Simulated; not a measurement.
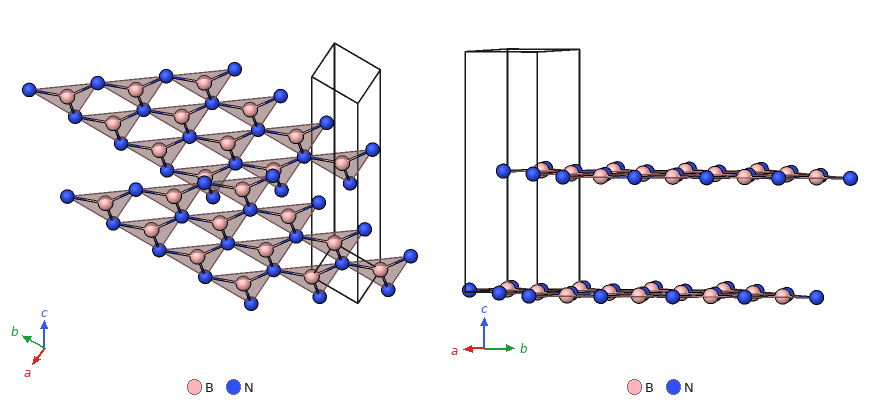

Polyhedra are drawn about B (bonds: B–N below 1.6 Å); other atoms are plain spheres. Two views of the same piece.

BN (space group P-6m2, No. 187): coordinates from a relaxation with DFT PBE, scalar-relativistic, plane waves, PAW.

Sharing among the drawn polyhedra:

```csv
site,polyhedron,corner-sharing neighbours,edge-sharing,face-sharing,bond (Å)
B(1a),BN3 triangle,6,0,0,1.45
B(1d),BN3 triangle,6,0,0,1.45
```

They form layers of corner-sharing triangles parallel to (001).

Cost: a run of the PBE cell relaxation behind this (4 atoms in its input) took 7.6 s of wall time on one thread of Arm Neoverse V1, with a peak memory of 0.32 GiB. The host was shared, and the program was a development build.
